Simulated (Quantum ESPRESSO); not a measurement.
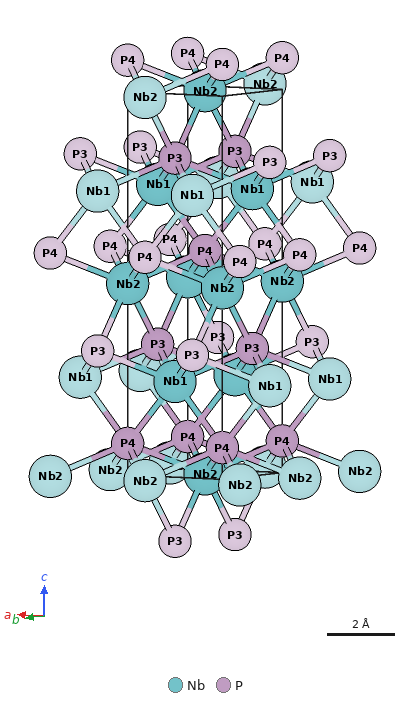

Fig. 1: The input geometry (ball-and-stick view of the cell 2 times as large as that of the calculation, set on its symmetry axes, seen at an oblique angle; neighbours outside the cell are drawn fainter; atoms are numbered from 1 in the order of the input). Near neighbours in the crystal (not all of them lie inside the picture): Nb has 6 P at 2.55 Å; P has 6 Nb at 2.55 Å.

**NbP: band-structure run (part 1 of 2)**

- system: NbP (I4₁md, 4 atoms in the cell)
- method: Kohn-Sham DFT of a periodic cell, PBE, spin-orbit coupling, PseudoDojo 0.4 FR PBE standard (Quantum ESPRESSO 7.5)

The structure derives from a Materials Project entry. The run did not end well.

## The input
```
&CONTROL
  calculation = 'scf'
  prefix = 'pwscf'
  outdir = './tmp'
  pseudo_dir = './pseudo'
  tprnfor = .true.
  tstress = .true.
  disk_io = 'low'
/
&SYSTEM
  ibrav = 0
  celldm(1) = 8
  nat = 4
  ntyp = 2
  ecutwfc = 82
  nbnd = 52
  occupations = 'smearing'
  smearing = 'fd'
  degauss = 0.00367493
  noncolin = .true.
  lspinorb = .true.
/
&ELECTRONS
  conv_thr = 8d-10
  electron_maxstep = 120
  mixing_beta = 0.5
/
ATOMIC_SPECIES
Nb    92.9064 Nb.upf
P     30.9738 P.upf
CELL_PARAMETERS alat
 -0.3956432788229   0.3956432788229   1.3559040472720
  0.3956432788229  -0.3956432788229   1.3559040472720
  0.3956432788229   0.3956432788229  -1.3559040472720
ATOMIC_POSITIONS crystal
Nb     0.2498808000    0.7498808000    0.5000000000
Nb     0.4998808000    0.4998808000    0.0000000000
P      0.8327477700    0.3327477700    0.5000000000
P      0.0827477700    0.0827477700    0.0000000000
K_POINTS automatic
6 6 6 0 0 0
```

## File pp_density.in
```
&INPUTPP
  prefix = 'pwscf'
  outdir = './tmp'
  filplot = 'density.dat'
  plot_num = 0
/
&PLOT
  nfile = 1
  filepp(1) = 'density.dat'
  iflag = 3
  output_format = 6
  fileout = 'density.cube'
/
```

## File pp_potential.in
```
&INPUTPP
  prefix = 'pwscf'
  outdir = './tmp'
  filplot = 'potential.dat'
  plot_num = 11
/
&PLOT
  nfile = 1
  filepp(1) = 'potential.dat'
  iflag = 3
  output_format = 6
  fileout = 'potential.cube'
/
```

## File bands.in
```
&CONTROL
  calculation = 'bands'
  prefix = 'pwscf'
  outdir = './tmp'
  pseudo_dir = './pseudo'
  disk_io = 'low'
  verbosity = 'high'
/
&SYSTEM
  ibrav = 0
  celldm(1) = 8
  nat = 4
  ntyp = 2
  ecutwfc = 82
  nbnd = 52
  occupations = 'smearing'
  smearing = 'fd'
  degauss = 0.00367493
  noncolin = .true.
  lspinorb = .true.
/
&ELECTRONS
  conv_thr = 1d-08
  electron_maxstep = 120
  mixing_beta = 0.5
  diago_full_acc = .true.
  startingwfc = 'random'
/
ATOMIC_SPECIES
Nb    92.9064 Nb.upf
P     30.9738 P.upf
CELL_PARAMETERS alat
 -0.3956432788229   0.3956432788229   1.3559040472720
  0.3956432788229  -0.3956432788229   1.3559040472720
  0.3956432788229   0.3956432788229  -1.3559040472720
ATOMIC_POSITIONS crystal
Nb     0.2498808000    0.7498808000    0.5000000000
Nb     0.4998808000    0.4998808000    0.0000000000
P      0.8327477700    0.3327477700    0.5000000000
P      0.0827477700    0.0827477700    0.0000000000
K_POINTS crystal
60
 0.0000000000  0.0000000000  0.0000000000 1
-0.0555555556  0.0555555556  0.0000000000 1
-0.1111111111  0.1111111111  0.0000000000 1
-0.1666666667  0.1666666667  0.0000000000 1
-0.2222222222  0.2222222222  0.0000000000 1
-0.2777777778  0.2777777778  0.0000000000 1
-0.3333333333  0.3333333333  0.0000000000 1
-0.3888888889  0.3888888889  0.0000000000 1
-0.4444444444  0.4444444444  0.0000000000 1
-0.5000000000  0.5000000000  0.0000000000 1
-0.5000000000  0.5000000000 -0.0425715708 1
-0.4618809642  0.4618809642 -0.0806906066 1
-0.4237619285  0.4237619285 -0.1188096423 1
-0.3856428927  0.3856428927 -0.1569286781 1
-0.3475238569  0.3475238569 -0.1950477139 1
-0.3094048212  0.3094048212 -0.2331667496 1
-0.2712857854  0.2712857854 -0.2712857854 1
-0.2325306732  0.2325306732 -0.2325306732 1
-0.1937755610  0.1937755610 -0.1937755610 1
-0.1550204488  0.1550204488 -0.1550204488 1
-0.1162653366  0.1162653366 -0.1162653366 1
-0.0775102244  0.0775102244 -0.0775102244 1
-0.0387551122  0.0387551122 -0.0387551122 1
 0.0000000000  0.0000000000  0.0000000000 1
 0.1250000000  0.1250000000 -0.1250000000 1
 0.2500000000  0.2500000000 -0.2500000000 1
 0.3750000000  0.3750000000 -0.3750000000 1
 0.5000000000  0.5000000000 -0.5000000000 1
 0.4618809642  0.5381190358 -0.5381190358 1
 0.4237619285  0.5762380715 -0.5762380715 1
 0.3856428927  0.6143571073 -0.6143571073 1
 0.3475238569  0.6524761431 -0.6524761431 1
 0.3094048212  0.6905951788 -0.6905951788 1
 0.2712857854  0.7287142146 -0.7287142146 1
 0.1356428927  0.6143571073 -0.6143571073 1
 0.0000000000  0.5000000000 -0.5000000000 1
-0.0312500000  0.5312500000 -0.4687500000 1
-0.0625000000  0.5625000000 -0.4375000000 1
-0.0937500000  0.5937500000 -0.4062500000 1
-0.1250000000  0.6250000000 -0.3750000000 1
-0.1562500000  0.6562500000 -0.3437500000 1
-0.1875000000  0.6875000000 -0.3125000000 1
-0.2187500000  0.7187500000 -0.2812500000 1
-0.2500000000  0.7500000000 -0.2500000000 1
-0.1037142146  0.8537142146 -0.3750000000 1
 0.0425715708  0.9574284292 -0.5000000000 1
 0.0841559734  0.9158440266 -0.5000000000 1
 0.1257403761  0.8742596239 -0.5000000000 1
 0.1673247788  0.8326752212 -0.5000000000 1
 0.2089091814  0.7910908186 -0.5000000000 1
 0.2504935841  0.7495064159 -0.5000000000 1
 0.2920779867  0.7079220133 -0.5000000000 1
 0.3336623894  0.6663376106 -0.5000000000 1
 0.3752467920  0.6247532080 -0.5000000000 1
 0.4168311947  0.5831688053 -0.5000000000 1
 0.4584155973  0.5415844027 -0.5000000000 1
 0.5000000000  0.5000000000 -0.5000000000 1
-0.5000000000  0.5000000000  0.0000000000 1
-0.3750000000  0.6250000000 -0.1250000000 1
-0.2500000000  0.7500000000 -0.2500000000 1
```

Run on 1 thread of Intel Xeon @ 2.70GHz, 189 GiB of memory available, shared host.

Launched with:
```bash
OMP_NUM_THREADS=1 pw.x -in pw.in > pw.out
OMP_NUM_THREADS=1 pp.x -in pp_density.in > pp_density.out
OMP_NUM_THREADS=1 pp.x -in pp_potential.in > pp_potential.out
OMP_NUM_THREADS=1 pw.x -in bands.in > bands.out
```

## What the program printed
```
This program is part of the open-source Quantum ESPRESSO suite
     for quantum simulation of materials; please cite
         "P. Giannozzi et al., J. Phys.:Condens. Matter 21 395502 (2009);
         "P. Giannozzi et al., J. Phys.:Condens. Matter 29 465901 (2017);
         "P. Giannozzi et al., J. Chem. Phys. 152 154105 (2020);
          URL
     in publications or presentations arising from this work. More details at

     Message from routine setup:
     using ibrav=0 with symmetry is DISCOURAGED, use correct ibrav instead

     G-vector sticks info
     --------------------
     sticks:   dense  smooth     PW     G-vecs:    dense   smooth      PW
     Sum        2523    2523    843                43603    43603    8509

     Using Slab Decomposition

     bravais-lattice index     =            0
     lattice parameter (alat)  =       8.0000  a.u.
     unit-cell volume          =     434.6768 (a.u.)^3
     number of atoms/cell      =            4
     number of atomic types    =            2
     number of electrons       =        36.00
     number of Kohn-Sham states=           52
     kinetic-energy cutoff     =      82.0000  Ry
     charge density cutoff     =     328.0000  Ry
     scf convergence threshold =      8.0E-10
     mixing beta               =       0.5000
     number of iterations used =            8  plain     mixing
     Exchange-correlation= PBE
                           (   1   4   3   4   0   0   0)
     Non magnetic calculation with spin-orbit

     celldm(1)=   8.000000  celldm(2)=   0.000000  celldm(3)=   0.000000
     celldm(4)=   0.000000  celldm(5)=   0.000000  celldm(6)=   0.000000

     crystal axes: (cart. coord. in units of alat)
               a(1) = (  -0.395643   0.395643   1.355904 )
               a(2) = (   0.395643  -0.395643   1.355904 )
               a(3) = (   0.395643   0.395643  -1.355904 )

     reciprocal axes: (cart. coord. in units 2 pi/alat)
               b(1) = (  0.000000  1.263765  0.368758 )
               b(2) = (  1.263765  0.000000  0.368758 )
               b(3) = (  1.263765  1.263765  0.000000 )

     PseudoPot. # 1 for Nb read from file:
     Nb.upf
     Pseudo is Norm-conserving + core correction, Zval = 13.0
     Generated using ONCVPSP code by D. R. Hamann
     Using radial grid of 1680 points, 10 beta functions with:
                l(1) =   0
                l(2) =   0
                l(3) =   1
                l(4) =   1
                l(5) =   1
                l(6) =   1
                l(7) =   2
                l(8) =   2
                l(9) =   2
               l(10) =   2

     PseudoPot. # 2 for P  read from file:
     P.upf
     Pseudo is Norm-conserving + core correction, Zval =  5.0
     Generated using ONCVPSP code by D. R. Hamann
     Using radial grid of 1298 points, 10 beta functions with:
                l(1) =   0
                l(2) =   0
                l(3) =   1
                l(4) =   1
                l(5) =   1
                l(6) =   1
                l(7) =   2
                l(8) =   2
                l(9) =   2
               l(10) =   2

     atomic species   valence    mass     pseudopotential
     Nb               13.00    92.90640     Nb( 1.00)
     P                 5.00    30.97380     P ( 1.00)

      8 Sym. Ops. (no inversion) found ( 4 have fractional translation)

   Cartesian axes

     site n.     atom                  positions (alat units)
         1        Nb     tau(   1) = (   0.3956433  -0.0000000   0.6776288  )
         2        Nb     tau(   2) = (  -0.0000000  -0.0000000   1.3555808  )
         3        P      tau(   3) = (  -0.0000000   0.3956433   0.9023481  )
         4        P      tau(   4) = (  -0.0000000  -0.0000000   0.2243961  )

     number of k points=    30  Fermi-Dirac smearing, width (Ry)=  0.0037
                       cart. coord. in units 2pi/alat
        k(    1) = (   0.0000000   0.0000000   0.0000000), wk =   0.0046296
        k(    2) = (   0.2106274   0.2106274   0.0000000), wk =   0.0185185
        k(    3) = (   0.4212549   0.4212549   0.0000000), wk =   0.0185185
        k(    4) = (  -0.6318823  -0.6318823   0.0000000), wk =   0.0092593
        k(    5) = (   0.2106274   0.0000000   0.0614596), wk =   0.0370370
        k(    6) = (   0.4212549   0.2106274   0.0614596), wk =   0.0740741
        k(    7) = (   0.6318823   0.4212549   0.0614596), wk =   0.0740741
        k(    8) = (   0.4212549   0.0000000   0.1229192), wk =   0.0370370
        k(    9) = (   0.6318823   0.2106274   0.1229192), wk =   0.0740741
        k(   10) = (   0.8425098   0.4212549   0.1229192), wk =   0.0370370
        k(   11) = (   0.2106274  -0.2106274   0.1229192), wk =   0.0370370
        k(   12) = (  -0.6318823  -0.0000000  -0.1843788), wk =   0.0185185
        k(   13) = (  -0.4212549   0.2106274  -0.1843788), wk =   0.0740741
        k(   14) = (   0.4212549   0.4212549   0.1229192), wk =   0.0370370
        k(   15) = (   0.6318823   0.6318823   0.1229192), wk =   0.0185185
        k(   16) = (   0.0000000   0.0000000   0.1229192), wk =   0.0092593
        k(   17) = (   0.6318823   0.4212549   0.1843788), wk =   0.0370370
        k(   18) = (  -0.0000000  -0.2106274   0.1843788), wk =   0.0370370
        k(   19) = (  -1.2637647  -0.4212549  -0.1229192), wk =   0.0370370
        k(   20) = (  -1.0531372  -0.2106274  -0.1229192), wk =   0.0370370
        k(   21) = (  -0.0000000   0.6318823  -0.0614596), wk =   0.0370370
        k(   22) = (  -1.0531372  -0.4212549  -0.0614596), wk =   0.0740741
        k(   23) = (   0.0000000   0.4212549   0.0000000), wk =   0.0185185
        k(   24) = (   0.2106274   0.6318823   0.0000000), wk =   0.0370370
        k(   25) = (  -0.8425098  -0.4212549   0.0000000), wk =   0.0185185
        k(   26) = (  -0.0000000  -0.0000000   0.2458384), wk =   0.0092593
        k(   27) = (  -1.2637647  -0.2106274  -0.0614596), wk =   0.0370370
        k(   28) = (  -0.0000000   0.8425098  -0.0000000), wk =   0.0185185
        k(   29) = (  -1.0531372  -0.2106274  -0.0000000), wk =   0.0185185
        k(   30) = (  -1.2637647  -1.2637647  -0.3687577), wk =   0.0046296

     Dense  grid:    43603 G-vectors     FFT dimensions: (  72,  72,  72)

     Initial potential from superposition of free atoms

     starting charge      35.9951, renormalised to      36.0000
     Starting wfcs are   56 randomized atomic wfcs

     Self-consistent Calculation

     iteration #  1     ecut=    82.00 Ry     beta= 0.50
     Davidson diagonalization with overlap
     ethr =  1.00E-02,  avg # of iterations =  3.7

     total energy              =    -276.95385523 Ry
     estimated scf accuracy    <       0.56029870 Ry

     iteration #  2     ecut=    82.00 Ry     beta= 0.50
     Davidson diagonalization with overlap
     ethr =  1.56E-03,  avg # of iterations =  2.1

     total energy              =    -277.11149419 Ry
     estimated scf accuracy    <       0.17094407 Ry

     iteration #  3     ecut=    82.00 Ry     beta= 0.50
     Davidson diagonalization with overlap
     ethr =  4.75E-04,  avg # of iterations =  1.7

     total energy              =    -277.14437679 Ry
     estimated scf accuracy    <       0.00549369 Ry

     iteration #  4     ecut=    82.00 Ry     beta= 0.50
     Davidson diagonalization with overlap
     ethr =  1.53E-05,  avg # of iterations =  4.9

     total energy              =    -277.14514886 Ry
     estimated scf accuracy    <       0.00006059 Ry

     iteration #  5     ecut=    82.00 Ry     beta= 0.50
     Davidson diagonalization with overlap
     ethr =  1.68E-07,  avg # of iterations =  4.4

     total energy              =    -277.14517605 Ry
     estimated scf accuracy    <       0.00000875 Ry

     iteration #  6     ecut=    82.00 Ry     beta= 0.50
     Davidson diagonalization with overlap
     ethr =  2.43E-08,  avg # of iterations =  2.0

     total energy              =    -277.14517716 Ry
     estimated scf accuracy    <       0.00000213 Ry

     iteration #  7     ecut=    82.00 Ry     beta= 0.50
     Davidson diagonalization with overlap
     ethr =  5.91E-09,  avg # of iterations =  2.1

     total energy              =    -277.14517769 Ry
     estimated scf accuracy    <       0.00000009 Ry

     iteration #  8     ecut=    82.00 Ry     beta= 0.50
     Davidson diagonalization with overlap
     ethr =  2.55E-10,  avg # of iterations =  2.3

     total energy              =    -277.14517771 Ry
     estimated scf accuracy    <          1.5E-09 Ry

     iteration #  9     ecut=    82.00 Ry     beta= 0.50
     Davidson diagonalization with overlap
     ethr =  4.20E-12,  avg # of iterations =  4.0

     End of self-consistent calculation

          k = 0.0000 0.0000 0.0000 (  5415 PWs)   bands (ev):

   -39.9516 -39.9516 -39.9146 -39.9146 -17.4999 -17.4999 -17.3760 -17.3760
   -15.5013 -15.5013 -15.3225 -15.3225 -15.2795 -15.2795 -15.2020 -15.2020
     2.2542   2.2542   4.6469   4.6469   8.8105   8.8105  11.9427  11.9427
    12.7168  12.7168  12.7474  12.7474  12.8342  12.8342  13.2522  13.2522
    13.5844  13.5844  13.6346  13.6346  15.7939  15.7939  16.5565  16.5565
    17.6065  17.6065  18.0837  18.0837  18.1086  18.1086  18.3633  18.3633
    19.0193  19.0193  19.0442  19.0442

          k = 0.2106 0.2106 0.0000 (  5443 PWs)   bands (ev):

   -39.9404 -39.9404 -39.9086 -39.9086 -17.5218 -17.5085 -17.4179 -17.4145
   -15.5201 -15.4802 -15.3990 -15.3656 -15.3502 -15.3279 -15.2442 -15.2152
     2.9490   2.9532   4.8099   4.8563   9.2524   9.2834  10.9754  10.9834
    11.7035  11.7192  12.1549  12.1575  12.2770  12.2869  13.2286  13.2427
    14.0346  14.0738  14.1465  14.1771  15.2896  15.3012  15.3768  15.3862
    17.1964  17.2298  17.9101  17.9207  18.8866  18.9172  18.9768  19.0082
    19.0441  19.0726  20.2123  20.2429

          k = 0.4213 0.4213 0.0000 (  5459 PWs)   bands (ev):

   -39.9166 -39.9166 -39.8985 -39.8985 -17.5520 -17.5360 -17.5003 -17.4913
   -15.5574 -15.5195 -15.4759 -15.4715 -15.4379 -15.3763 -15.3096 -15.2735
     4.2474   4.2603   4.9197   4.9392   9.6433   9.6507   9.6765   9.6867
    10.9421  11.0016  11.4632  11.4810  11.6239  11.6375  12.3805  12.4110
    14.0677  14.1300  14.5588  14.5637  15.9025  15.9636  16.9947  17.0180
    17.0978  17.1501  18.4774  18.4887  18.9174  18.9938  19.7143  19.7298
    20.0238  20.0893  21.0386  21.0670

          k =-0.6319-0.6319 0.0000 (  5452 PWs)   bands (ev):

   -39.8992 -39.8992 -39.8992 -39.8992 -17.5528 -17.5528 -17.5396 -17.5396
   -15.5823 -15.5823 -15.5249 -15.5249 -15.3797 -15.3797 -15.3388 -15.3388
     4.7435   4.7435   4.7450   4.7450   9.9058   9.9058   9.9460   9.9460
    10.3419  10.3419  10.3487  10.3487  12.1164  12.1164  12.1189  12.1189
    14.5252  14.5252  14.5405  14.5405  17.9091  17.9091  17.9119  17.9119
    17.9756  17.9756  18.0411  18.0411  18.9489  18.9489  19.0005  19.0005
    20.7067  20.7067  20.7270  20.7270

          k = 0.2106 0.0000 0.0615 (  5444 PWs)   bands (ev):

   -39.9454 -39.9454 -39.9122 -39.9122 -17.5108 -17.5006 -17.3997 -17.3976
   -15.5133 -15.4867 -15.3634 -15.3369 -15.3196 -15.3120 -15.2236 -15.2046
     2.6478   2.6494   4.6799   4.7197   9.0397   9.0597  11.4247  11.4475
    11.9712  11.9861  12.4713  12.4853  12.9887  13.0259  13.2328  13.2467
    13.4242  13.4296  13.9846  14.0227  15.4396  15.4671  16.0708  16.1125
    16.9201  16.9322  17.7413  17.7818  18.1278  18.2123  18.7223  18.7523
    19.3782  19.3868  20.0765  20.1158

          k = 0.4213 0.2106 0.0615 (  5450 PWs)   bands (ev):

   -39.9280 -39.9280 -39.9040 -39.9040 -17.5367 -17.5214 -17.4640 -17.4571
   -15.5417 -15.4993 -15.4307 -15.4190 -15.4148 -15.3661 -15.2628 -15.2359
     3.7850   3.7961   4.8659   4.9075   9.4200   9.4264  10.2291  10.2667
    10.8832  10.9145  11.4210  11.4394  12.4168  12.4329  13.0700  13.1063
    13.8939  13.9109  14.4339  14.4804  15.2988  15.3425  16.1200  16.1764
    17.1138  17.1295  17.8951  17.9301  18.4264  18.4493  19.0531  19.1052
    19.6097  19.6832  21.0175  21.0984

          k = 0.6319 0.4213 0.0615 (  5452 PWs)   bands (ev):

   -39.9079 -39.9079 -39.8989 -39.8989 -17.5518 -17.5387 -17.5272 -17.5165
   -15.5751 -15.5488 -15.5016 -15.4999 -15.4069 -15.3692 -15.3349 -15.3023
     4.6180   4.6285   4.7947   4.8058   9.4096   9.4198   9.8781   9.9035
    10.4889  10.5225  11.0762  11.1094  12.1167  12.1435  12.2015  12.2164
    14.0831  14.1092  14.5332  14.5527  16.7160  16.7535  17.6132  17.6223
    17.8362  17.8574  17.9859  18.0441  18.8363  18.9087  19.1682  19.2168
    20.2741  20.3261  20.5974  20.6192

          k = 0.4213 0.0000 0.1229 (  5442 PWs)   bands (ev):
```

Cost: the PBE band structure with spin-orbit coupling behind this (4 atoms in its input) was stopped at its time limit after 50 min of wall time on one thread of Intel Xeon at 2.7 GHz. The machine was shared with other jobs, which can slow a run.
